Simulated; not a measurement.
Mo: elastic-constant calculation (part 2 of 2)

The same run, continued: Mo (1 atom in the cell); DFT PBE, scalar-relativistic, plane waves, PAW, no spin polarisation; cutoff 420 eV, 20×20×20 k-mesh, Fermi–Dirac smearing of 0.15 eV. The structure derives from an entry of the Crystallography Open Database. It belongs to a series of runs on one base structure; here: elastic constants, atoms relaxed.

Geometry of the input (Å; fractional positions):
```
-1.5747  1.5747  1.5747
1.5747  -1.5747  1.5747
1.5747  1.5747  -1.5747
Mo 0.0000  0.0000  0.0000
```

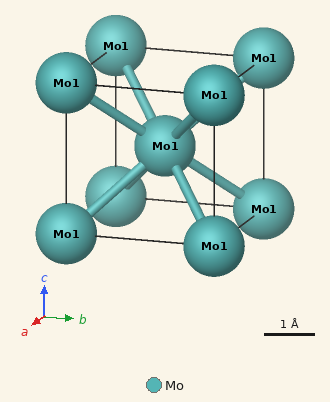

Fig. 1: The structure as given in the input (ball-and-stick view of the cell 2 times as large as that of the calculation, set on its symmetry axes, seen slightly off an axis; atoms are numbered from 1 in the order of the input).

**The program's output, continued**
```
SCF iter   1: F=—  HF=-4956.044424 eV  |F-HF|=—  |Δ(HF+E_count)|=         —  Δρ=1.04e-4  dr2=2.03e-7  ethr=1.47e-9  ⟨swp⟩=2.1  Hψ=88163  notcnv=0
preconditioner: auto → none  [metal: Δε(μ)=0.006 eV  Ē_g=8.332 eV  σ=0.150 eV  W_gap=0.01  n_scr=0 (ndim 8)  ℏωp=23.0 eV  f_vac=0.000  D(μ)=0.62/eV (n_scr^D=0)]
SCF iter   2: F=—  HF=-4956.044426 eV  |F-HF|=—  |Δ(HF+E_count)|=   1.60e-6  Δρ=5.09e-5  dr2=2.71e-8  ethr=1.45e-9  ⟨swp⟩=2.4  Hψ=18793  notcnv=0
SCF iter   3: F=—  HF=-4956.044426 eV  |F-HF|=—  |Δ(HF+E_count)|=   5.53e-7  Δρ=1.20e-5  dr2=1.88e-9  ethr=1.94e-10  ⟨swp⟩=1.1  Hψ=13183  notcnv=0
SCF iter   4: F=—  HF=-4956.044426 eV  |F-HF|=—  |Δ(HF+E_count)|=   3.18e-8  Δρ=1.35e-6  dr2=2.23e-11  ethr=1.34e-11  ⟨swp⟩=2.6  Hψ=19194  notcnv=0
SCF iter   5: F=—  HF=-4956.044426 eV  |F-HF|=—  |Δ(HF+E_count)|=  3.78e-10  Δρ=1.06e-7  dr2=4.33e-13  ethr=1.59e-13 (applied; sched 1.00e-12)  ⟨swp⟩=2.9  Hψ=22421  notcnv=0
SCF iter   6: F=-4956.044426 eV  HF=-4956.044426 eV  |F-HF|=1.82e-12  |Δ(HF+E_count)|=  1.82e-12  Δρ=8.62e-9  dr2=1.16e-15  ethr=1.00e-12  ⟨swp⟩=4.0  Hψ=39394  notcnv=0
SCF 7 converged in 6 iterations: F = -4956.044426 eV  dr2 = 1.16e-15
SCF iter   1: F=—  HF=-4956.044812 eV  |F-HF|=—  |Δ(HF+E_count)|=         —  Δρ=3.70e-5  dr2=4.41e-9  ethr=1.00e-12  ⟨swp⟩=8.7  Hψ=103807  notcnv=0
preconditioner: auto → none  [metal: Δε(μ)=0.004 eV  Ē_g=8.332 eV  σ=0.150 eV  W_gap=0.01  n_scr=0 (ndim 8)  ℏωp=23.0 eV  f_vac=0.000  D(μ)=0.62/eV (n_scr^D=0)]
SCF iter   2: F=—  HF=-4956.044812 eV  |F-HF|=—  |Δ(HF+E_count)|=   2.74e-7  Δρ=1.85e-5  dr2=1.10e-9  ethr=1.00e-12  ⟨swp⟩=1.9  Hψ=24531  notcnv=0
SCF iter   3: F=-4956.044812 eV  HF=-4956.044812 eV  |F-HF|=2.73e-12  |Δ(HF+E_count)|=   9.13e-8  Δρ=3.45e-8  dr2=8.22e-14  ethr=1.00e-12  ⟨swp⟩=3.9  Hψ=53004  notcnv=0
SCF 8 converged in 3 iterations: F = -4956.044812 eV  dr2 = 8.22e-14
SCF iter   1: F=—  HF=-4956.044812 eV  |F-HF|=—  |Δ(HF+E_count)|=         —  Δρ=3.70e-5  dr2=4.41e-9  ethr=1.00e-12  ⟨swp⟩=8.8  Hψ=105874  notcnv=0
SCF iter   2: F=—  HF=-4956.044812 eV  |F-HF|=—  |Δ(HF+E_count)|=   2.74e-7  Δρ=1.85e-5  dr2=1.10e-9  ethr=1.00e-12  ⟨swp⟩=1.9  Hψ=24540  notcnv=0
SCF iter   3: F=-4956.044812 eV  HF=-4956.044812 eV  |F-HF|=9.09e-13  |Δ(HF+E_count)|=   9.13e-8  Δρ=3.37e-8  dr2=7.43e-14  ethr=1.00e-12  ⟨swp⟩=3.9  Hψ=53031  notcnv=0
SCF 9 converged in 3 iterations: F = -4956.044812 eV  dr2 = 7.43e-14
SCF converged after 9 iterations
Free energy (F): -4956.044941 eV
Harris-Foulkes:  -4956.044941 eV  (|F-HF|=9.09e-13)
Internal energy: -4955.997288 eV  (E = F + TS)
E sigma→0 (E₀):  -4956.021114 eV
Entropy (-TS):   -0.047653 eV (-47.653 meV/atom)
Fermi energy:    21.114311 eV
--- Per-component energies (eV) ---
  E_band       = -54.558450
  E_kinetic    = 441.126746
  E_local      = -783.369195  (includes V_loc(G=0)·N_el)
  E_nonlocal   = 142.638000
  E_hartree    = 259.092576
  E_xc         = -183.650956
  E_vxc        = -229.228803  (∫ρ·V_xc dr)
  E_paw        = -3201.235265  (= ΣΔE_a)
  E_vpaw       = -143.910391  (= ΣTr[D̂ρ^β])
  E_aug_tail   = 0.000041  (compensation charges beyond the density's cutoff)
  E_ewald      = -1630.599236
  E_smearing   = -0.047653  (= −TS)
  E_closure    = 0.000000  (closes the sum)
  Σ components = -4956.044941   (vs F -4956.044941, Δ=0.00e0)
--- Forces (eV/Å), atoms counted from 1 ---
  atom   1  Mo    -0.00000000     0.00000000     0.00000000
  max |Σ_I F_I| component: 8.42e-32 eV/Å
--- Stress (GPa, compression-positive) ---
        3.004231       0.000000      -0.000000
       -0.000000       3.004231      -0.000000
       -0.000000      -0.000000       3.004231
  P = ⅓ Tr σ = 3.0042 GPa (30.042 kbar)
--- Band table (eV; the first three rows and the last of 256) ---
  k-point 0: bands = ["-40.1550", "-13.4135", "-13.4135", "-13.4135", "13.8933", "19.7597", "19.7597", "19.7597", "22.7856", "22.7856", "35.8174"]
  k-point 1: bands = ["-40.1487", "-13.4503", "-13.4248", "-13.4137", "14.0046", "19.6967", "19.7501", "19.8639", "22.6905", "22.7872", "35.9013"]
  k-point 2: bands = ["-40.1302", "-13.5565", "-13.4576", "-13.4145", "14.3256", "19.5191", "19.7092", "20.1729", "22.4674", "22.7953", "36.1134"]
  k-point 255: bands = ["-39.7033", "-14.3802", "-14.3802", "-14.3802", "15.6839", "15.6839", "25.1058", "25.1058", "25.1058", "30.1794", "30.1794"]
--- Elastic constants: 2 strain directions × 4 members + reference (group order 48) ---
  dense FFT box of the reference and of every strained cell: 20×20×20
  strains applied: 11, 23; error gains: componentwise 1.00 (the most a stress slope's error grows in a printed constant), spectral 1.73 (1 for all six strains in a standard setting)
  C = ∂σ_k/∂η_j (tension-positive GPa; Voigt order 11 22 33 23 13 12):
       475.463    169.161    169.161     -0.000      0.000      0.000
       169.161    475.463    169.161     -0.000     -0.000     -0.000
       169.161    169.161    475.463     -0.000     -0.000     -0.000
         0.000      0.000      0.000    103.959     -0.000     -0.000
         0.000      0.000      0.000      0.000    103.959     -0.000
        -0.000      0.000      0.000      0.000      0.000    103.959
  reference stress σ⁰ (GPa):     -3.004     -3.004     -3.004      0.000      0.000     -0.000
  C* (energy form; C + prestress term) asymmetry max|C*_kj − C*_jk| = 5.684e-14 GPa — a small one proves nothing (zero by symmetry where the batch's group is 432, −43m or m−3m); a large one is finite-difference/SCF noise where every solve meets its electron count
  moduli (Voigt/Reuss/Hill, GPa): K = 271.26/271.26/271.26   G = 123.64/119.28/121.46   E = 317.06   ν = 0.305
  mechanically stable: yes (min eigenvalue of sym C = 103.96 GPa)
  strain η (Voigt 11):  stress-route row diagonal C_11 = 475.46 GPa, energy-path curvature d²(F+E_count+ΔE)/dδ²/Ω₀ = 475.45 GPa
    cells at ±δ against ±2δ: C21 169.20 and 169.34 GPa, apart by 0.03 % of the column's largest entry
         δ    σ_11 (GPa)             F (eV)   n_scf  n_hpsi   n_pw
    -1.000e-2      -7.9146       -4956.0396429       7  130216    321   relax 0 steps, max|allowed force component| 0.00e0 eV/Å
    -5.000e-3      -5.4204       -4956.0428902       4  115001    321   relax 0 steps, max|allowed force component| 0.00e0 eV/Å
     5.000e-3      -0.6656       -4956.0458325       4  109395    321   relax 0 steps, max|allowed force component| 0.00e0 eV/Å
     1.000e-2       1.5961       -4956.0456027       6  117861    329   relax 0 steps, max|allowed force component| 0.00e0 eV/Å
  strain η (Voigt 23):  stress-route row diagonal C_44 = 103.96 GPa, energy-path curvature d²(F+E_count+ΔE)/dδ²/Ω₀ = 105.46 GPa
    cells at ±δ against ±2δ: C44 103.97 and 103.99 GPa, apart by 0.02 % of the column's largest entry
         δ    σ_23 (GPa)             F (eV)   n_scf  n_hpsi   n_pw
    -1.000e-2      -1.0399       -4956.0444263       8  251924    321   relax 0 steps, max|allowed force component| 0.00e0 eV/Å
    -5.000e-3      -0.5198       -4956.0448119       3  197451    321   relax 0 steps, max|allowed force component| 0.00e0 eV/Å
     5.000e-3       0.5198       -4956.0448119       3  195350    321   relax 0 steps, max|allowed force component| 0.00e0 eV/Å
     1.000e-2       1.0399       -4956.0444263       6  215160    321   relax 0 steps, max|allowed force component| 0.00e0 eV/Å
```

**File elastic.tsv**
```
# convention: tension-positive GPa; Voigt order 11 22 33 23 13 12; engineering shear strains; stresses and constants hold the Pulay correction, whose part of sigma0, of c and of each member's stress the lines and columns named pulay_correction_..._gpa give (of c_energy it is that of c and, on the columns of strains 1 to 3, that of sigma0; of a layer's constants it is that of c in the plane, times a tenth of its plane spacing in ang); where a line pulay_correction_withheld stands none holds it
# sigma0_gpa = -3.0042309176e0 -3.0042309176e0 -3.0042309176e0 8.3380002590e-16 2.7793334197e-16 -2.5187709116e-16
# pulay_correction_sigma0_gpa = -4.8278920516e-2 -4.8278920516e-2 -4.8278920516e-2 -1.4136420795e-20 3.6754694067e-20 1.1309136636e-20
# c_energy_asymmetry_gpa = 5.6843418861e-14
# group_order = 48
# error_gain_componentwise = 1.0000000000e0	error_gain_spectral = 1.7320508076e0
# k_voigt_gpa = 2.7126148737e2	k_reuss_gpa = 2.7126148737e2	k_hill_gpa = 2.7126148737e2
# g_voigt_gpa = 1.2363596004e2	g_reuss_gpa = 1.1928479936e2	g_hill_gpa = 1.2146037970e2
# youngs_gpa = 3.1705890909e2	poisson = 3.0519478814e-1
# min_eigenvalue_gpa = 1.0395909496e2	stable = true
# k	c_k1_gpa	c_k2_gpa	c_k3_gpa	c_k4_gpa	c_k5_gpa	c_k6_gpa	c_energy_k1_gpa	c_energy_k2_gpa	c_energy_k3_gpa	c_energy_k4_gpa	c_energy_k5_gpa	c_energy_k6_gpa	pulay_correction_c_k1_gpa	pulay_correction_c_k2_gpa	pulay_correction_c_k3_gpa	pulay_correction_c_k4_gpa	pulay_correction_c_k5_gpa	pulay_correction_c_k6_gpa
1	4.7546316424e2	1.6916064893e2	1.6916064893e2	-6.3527471044e-22	2.1175823890e-22	2.1175823890e-22	4.7245893332e2	1.6615641801e2	1.6615641801e2	-6.3527471044e-22	2.1175823890e-22	2.1175823890e-22	1.2457320099e-1	1.2274720236e-1	1.2274720236e-1	-5.0978941249e-57	8.2718061407e-25	8.2718061407e-25
2	1.6916064893e2	4.7546316424e2	1.6916064893e2	-6.3527471044e-22	-2.1175823473e-22	-2.1175823095e-22	1.6615641801e2	4.7245893332e2	1.6615641801e2	-6.3527471044e-22	-2.1175823473e-22	-2.1175823095e-22	1.2274720236e-1	1.2457320099e-1	1.2274720236e-1	-1.6543612251e-24	2.0679515465e-25	-8.2718061102e-25
3	1.6916064893e2	1.6916064893e2	4.7546316424e2	-2.1175823681e-22	-2.1175823095e-22	-2.1175823473e-22	1.6615641801e2	1.6615641801e2	4.7245893332e2	-2.1175823681e-22	-2.1175823095e-22	-2.1175823473e-22	1.2274720236e-1	1.2274720236e-1	1.2457320099e-1	-8.2718061255e-25	-8.2718061102e-25	2.0679515465e-25
4	2.3665827157e-30	1.9721522631e-31	5.9164567892e-31	1.0395909496e2	-7.5730646901e-29	-6.4069738873e-31	8.3380002590e-16	8.3380002590e-16	8.3380002590e-16	1.0395909496e2	-7.5730646901e-29	-6.4069738873e-31	-2.8136632781e-34	1.9277989647e-65	1.2362413180e-63	2.0149622684e-2	9.8607613153e-32	-1.2418163743e-34
5	1.6756138760e-32	8.7581154020e-47	2.0534995996e-30	7.5730646901e-29	1.0395909496e2	-8.8746851837e-30	2.7793334197e-16	2.7793334197e-16	2.7793334197e-16	7.5730646901e-29	1.0395909496e2	-8.8746851837e-30	9.9704558819e-36	-6.7934169523e-34	-1.1097580883e-33	-9.8607613153e-32	2.0149622684e-2	-2.7573862621e-50
6	-6.9616974886e-29	7.0766444354e-29	3.9443045261e-31	5.4259396911e-31	3.3526588472e-30	1.0395909496e2	-2.5187709116e-16	-2.5187709116e-16	-2.5187709116e-16	5.4259396911e-31	3.3526588472e-30	1.0395909496e2	1.1781876435e-31	-1.1738664264e-31	-1.1555579666e-33	-6.2871574595e-33	-2.7573862621e-50	2.0149622684e-2
```

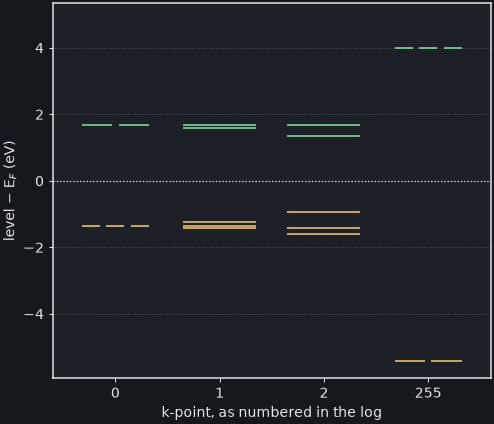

Fig. 2: Kohn–Sham levels near the Fermi level (dotted) at the few k-points that the log prints; levels within 0.02 eV of each other stand side by side. The system is metallic on the full mesh.

**Summary**

- outcome: converged
- space group (tolerance 0.01 Å): Im-3m (229)
- electrons treated: 14
- free energy: −4956.0449 eV
- Fermi energy: 21.114 eV
- gap on the k-point mesh: none (metallic)
- pressure: 3.00 GPa
- bulk modulus (Hill): 271.3 GPa
- shear modulus (Hill): 121.5 GPa
- largest force (length of the vector): under 0.001 eV/Å
- elastic stability: stable
- wall time: 50 s
- peak memory: 0.53 GiB

**Notes**

Results are sensitive to the k-point mesh.

Hardware used: one thread of Intel Xeon Platinum 8488C (Sapphire Rapids). The host was shared, and the program was a development build.
